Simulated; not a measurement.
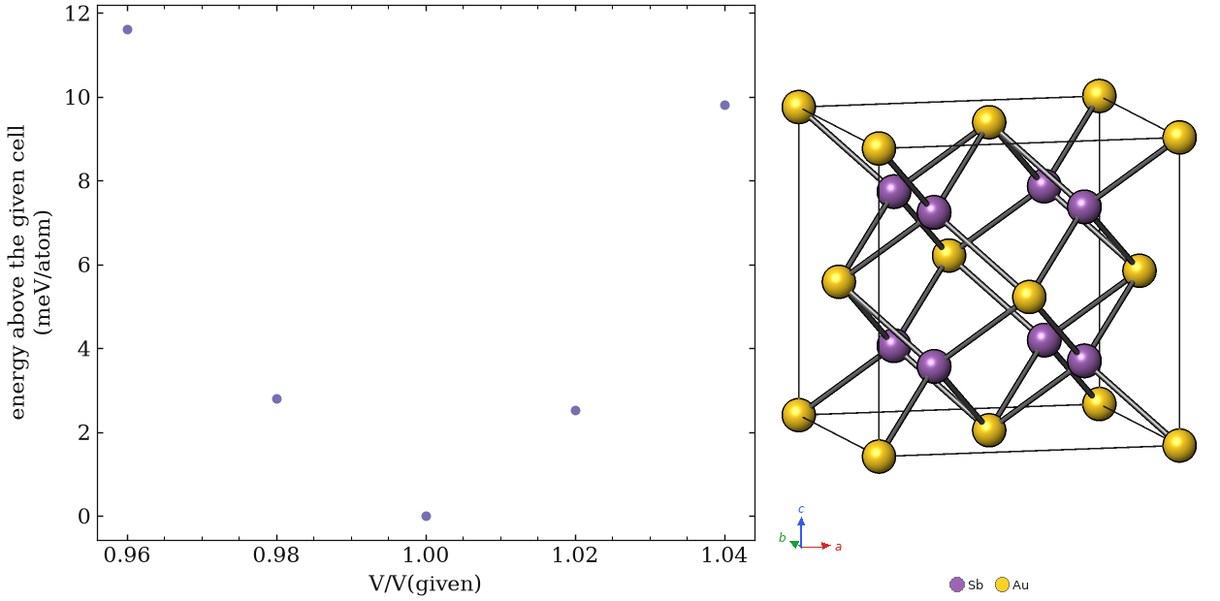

The figure shows the energy above the given cell against V/V(given) for Sb₂Au, space group Fm-3m (No. 225). The conventional cell is drawn beside the plot.

Structure:
```xyz
3
Lattice="0.0000 3.3969 3.3969 3.3969 0.0000 3.3969 3.3969 3.3969 0.0000" Properties=species:S:1:pos:R:3 pbc="T T T"
Sb    1.6985    1.6985    1.6985
Sb    5.0954    5.0954    5.0954
Au    0.0000    0.0000    0.0000
```

Method: plane-wave density functional theory, PAW datasets, Gaussian smearing 0.05 eV: equation of state, the given zero-pressure cell scaled in volume with shape and atoms relaxed (as far as symmetry leaves them free). Level: PBE with D4, no spin polarisation. The state reached is without moments.

- exact exchange fraction: 0
- fraction rule: fixed
- exchange screening: 0 1/Å
- wave cutoff: 420 eV
- k mesh: 6×6×6

V(given) is 26.13 Å³/atom.

From this curve and the settings, what does the calculation give for the pressure at the same points?

The pressure falls from 3.68 GPa at V/V(given) 0.96 to −2.89 GPa at 1.04, and changes sign near 1.00.

```json
{"V/V(given)": "0.96", "pressure (GPa)": "3.68"}
{"V/V(given)": "0.98", "pressure (GPa)": "1.74"}
{"V/V(given)": "1.00", "pressure (GPa)": "0.01"}
{"V/V(given)": "1.02", "pressure (GPa)": "-1.53"}
{"V/V(given)": "1.04", "pressure (GPa)": "-2.89"}
```

Caveats: no spin-orbit coupling, which matters for these elements.

Cost: 5 of the runs behind this (inputs of 3 atoms) needed 0.88 to 1.1 s of wall time each (median 0.93 s), on 4 threads of Arm Neoverse V1. Launch command: `dft run input.yaml --threads 4 --pin off --max-ram 8192MiB --backend cpu --events-out ev --progress --plain --runs-dir out`. The hosts were shared, and the program was a development build.
